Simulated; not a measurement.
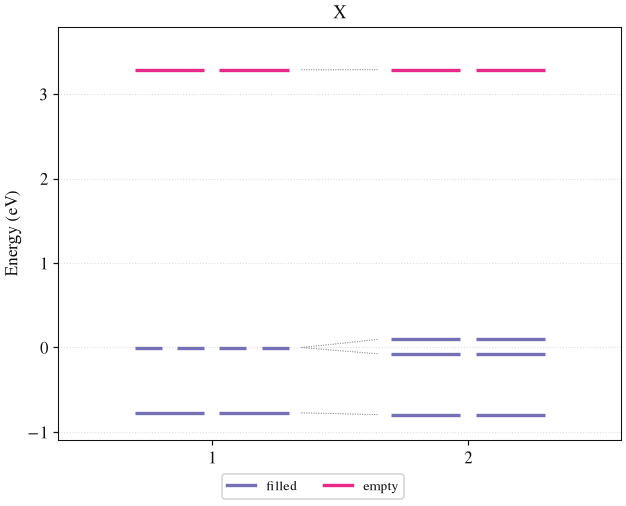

Levels at X, each bar one state with spin counted. Zero is the valence top without spin-orbit coupling, and the two sets are aligned on the mean of the six top valence states at X.

System: antifluorite-type K$_{2}$Se, space group Fm-3m (No. 225), 3 atoms in the primitive cell; cubic a = 7.676 Å. Run without spin-orbit coupling: PBEsol, all-electron LAPW, 4×4×4 k mesh, Fermi-Dirac smearing of 0.05 eV. Run with it: PBEsol, all-electron LAPW, relativistic spinors, 4×4×4 k mesh, Fermi-Dirac smearing of 0.05 eV. Neither carries moments.

Which column includes spin-orbit coupling?

Column 2: it splits levels that are degenerate in column 1.

How does spin-orbit coupling change the valence top at X?

Without it a twofold level lies 0.773 eV above a single one. The coupling mixes them into three pairs, the lower two 0.171 and 0.891 eV under the top one.

What happens to the direct gaps?

The vertical gap goes from 3.29 to 3.19 eV at X.

And the smallest gap over all k points computed?

It narrows from 2.06 eV (valence top at X, conduction bottom at Γ) to 1.96 eV.

LDA, GGA and most meta-GGA functionals understate gaps.

Wall-clock times with 3 atoms in the input: PBEsol band structure, 1.7 s; PBEsol band structure with spin-orbit coupling, 9.7 s. They ran on 2 threads of AMD EPYC 9R45 (Zen 5). This isn't a like-for-like benchmark. The hosts were shared, and the program was a development build.
